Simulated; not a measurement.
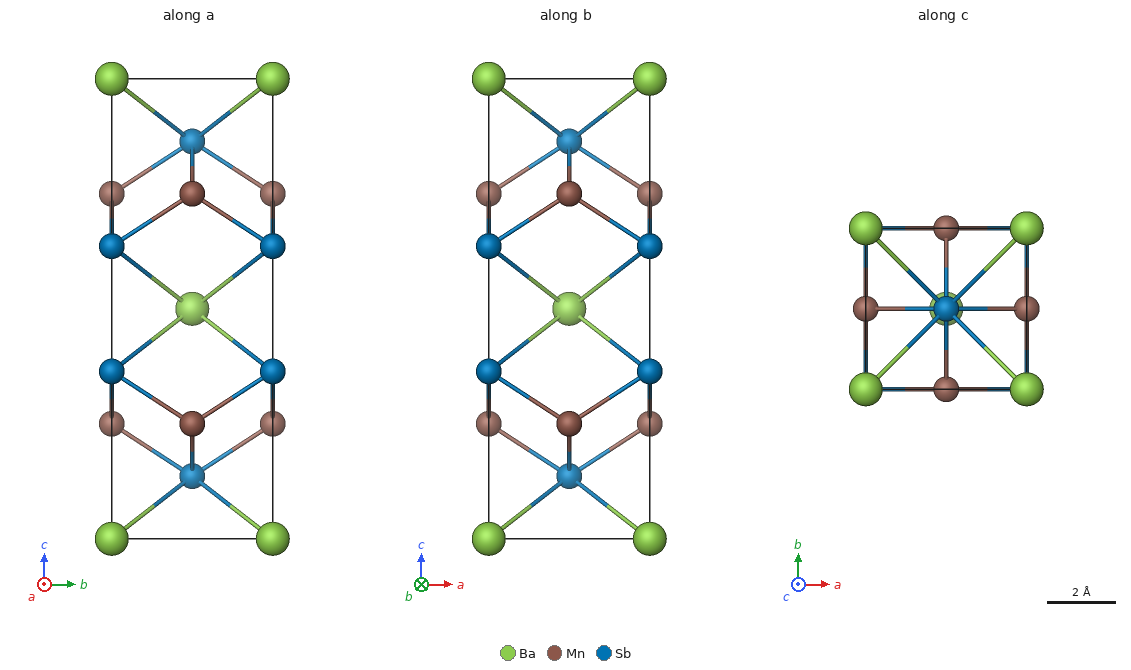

Figure: ball-and-stick view along the a axis, along the b axis and along the c axis. Atoms at the boundary of the conventional unit cell (the box) are drawn once for each face, edge or corner they touch.

Lattice parameters: a = 4.77 Å, b = 4.77 Å, c = 13.64 Å, α = 90.00°, β = 90.00°, γ = 90.00°.

A stick is drawn for Ba–Sb up to 4.60 Å, Mn–Sb up to 3.59 Å (cut-off distances).

The composition is BaMn₂Sb₂.

Question: What kind of lattice is this?

Answer: Body-centred tetragonal.

Question: What space-group symmetry does the structure have?

Answer: I4/mmm (No. 139), with Ba on 2a, Mn on 4d and Sb on 4e.

Question: Name the structure type.

Answer: ThCr₂Si₂ type.

Question: How is Sb coordinated?

Answer: Four Ba and four Mn (about 3.9 Å to Ba, 2.8 Å to Mn).

Question: What kind of network do the bonds form?

Answer: With all bonds counted the structure is a three-dimensional framework. Leaving out the bonds to Ba, what remains is MnSb layers parallel to (001).

Its origin is a structure listed in the Materials Project. Earlier steps of the study may have refined or changed the cell and positions. It was set up as input for a calculation with the program.

The PBE single point behind this (5 atoms in its input) was stopped at its time limit after 45 s of wall time on one thread (processor not recorded). Launch command: `dft run input.yaml --threads 1 --pin off --max-ram 1331MiB --backend cpu --events-out ev --progress --plain --runs-dir out`. The program was a development build.
